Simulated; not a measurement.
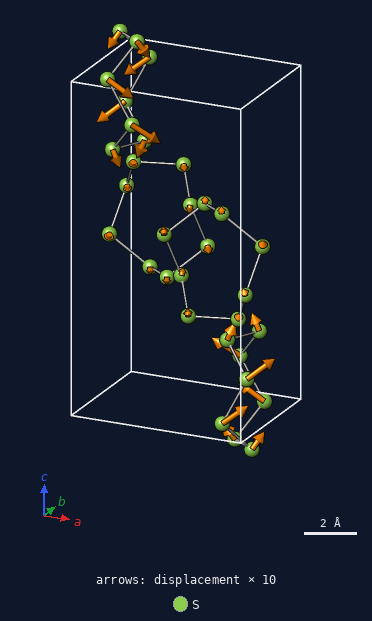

This is a relaxation of a crystal of S (set up in P2/c). The starting structure is drawn; orange arrows show the displacements (the part carried along by the change of the cell is left out), magnified 10 times.

A ball-and-stick model of the reduced cell, seen slightly off an axis. Lengths and directions refer to the drawn axes.

Level of theory: DFT r2SCAN, scalar-relativistic, plane waves, PAW.

Input file:
```yaml
crystal:
  lattice:
    - [8.4292487807, 0.0, 0.0]
    - [0.0, 13.38060855, 0.0]
    - [-5.200864895, 0.0, 7.9724832052]
  atoms:
    - { symbol: S, position: [0.64558682, 0.64861809, 0.32038025] }
    - { symbol: S, position: [0.35441318, 0.64861809, 0.17961975] }
    - { symbol: S, position: [0.35441318, 0.35138191, 0.67961975] }
    - { symbol: S, position: [0.64558682, 0.35138191, 0.82038025] }
    - { symbol: S, position: [0.80586655, 0.41877986, 0.33682317] }
    - { symbol: S, position: [0.19413345, 0.41877986, 0.16317683] }
    - { symbol: S, position: [0.19413345, 0.58122014, 0.66317683] }
    - { symbol: S, position: [0.80586655, 0.58122014, 0.83682317] }
    - { symbol: S, position: [0.7403187, 0.55281535, 0.21366779] }
    - { symbol: S, position: [0.2596813, 0.55281535, 0.28633221] }
    - { symbol: S, position: [0.2596813, 0.44718465, 0.78633221] }
    - { symbol: S, position: [0.7403187, 0.44718465, 0.71366779] }
    - { symbol: S, position: [0.58268429, 0.32223966, 0.20184469] }
    - { symbol: S, position: [0.41731571, 0.32223966, 0.29815531] }
    - { symbol: S, position: [0.41731571, 0.67776034, 0.79815531] }
    - { symbol: S, position: [0.58268429, 0.67776034, 0.70184469] }
    - { symbol: S, position: [0.08007213, 0.20249713, 0.87861541] }
    - { symbol: S, position: [0.91992787, 0.20249713, 0.62138459] }
    - { symbol: S, position: [0.91992787, 0.79750287, 0.12138459] }
    - { symbol: S, position: [0.08007213, 0.79750287, 0.37861541] }
    - { symbol: S, position: [0.2407547, 0.97205249, 0.0195451] }
    - { symbol: S, position: [0.7592453, 0.97205249, 0.4804549] }
    - { symbol: S, position: [0.7592453, 0.02794751, 0.9804549] }
    - { symbol: S, position: [0.2407547, 0.02794751, 0.5195451] }
    - { symbol: S, position: [0.30426574, 0.10684649, 0.95993127] }
    - { symbol: S, position: [0.69573426, 0.10684649, 0.54006873] }
    - { symbol: S, position: [0.69573426, 0.89315351, 0.04006873] }
    - { symbol: S, position: [0.30426574, 0.89315351, 0.45993127] }
    - { symbol: S, position: [0.14542583, 0.87678974, 0.82036905] }
    - { symbol: S, position: [0.85457417, 0.87678974, 0.67963095] }
    - { symbol: S, position: [0.85457417, 0.12321026, 0.17963095] }
    - { symbol: S, position: [0.14542583, 0.12321026, 0.32036905] }
basis:
  ecutwfc: 500
kpoints:
  mp_grid: { grid: [4, 2, 4] }
hamiltonian:
  xc: r2scan
scf:
  occupations: { method: gaussian, width: 0.02 }
output:
  forces: true
  stress: true
  eigenvalues: true
relax:
  adjacent_minimum: "off"
  f_tol: 0.005
  max_steps: 80
  cell: { stress_tol: 0.05 }
```

**What happened in the run?**

Over 7 accepted moves (10 points after the start) the energy falls by 0.6 meV per atom. The largest force component goes from 0.13 to 0.0038 eV/Å. Pressure: 0.45 GPa at the start and 0.00 GPa at the end. The line search rejected the trial steps at points 3, 8 of the run, counted from 0. At 1 point the geometry stayed and the basis and grid were re-selected for the new cell (energy shift of less than 0.05 meV per atom at most each time). The largest moves relative to the cell, 0.14 Å, are those of S25, S26, S27 and S28. S27 goes along [2 2 −1]. The volume changes by +1.0 %, with a 8.429 → 8.390 Å (−0.5 %), b 8.601 → 8.713 Å (+1.3 %), c 13.381 → 13.415 Å (+0.3 %), γ 112.0° → 112.2°. Near-neighbour distances that change, for instance: S13–S14 2.044 → 2.052 Å, S5–S9 2.047 → 2.053 Å, S17–S18 2.051 → 2.057 Å, S1–S2 2.056 → 2.061 Å. The space group stays P2/c (No. 13). The run took of the order of 30 core-minutes on a shared host.
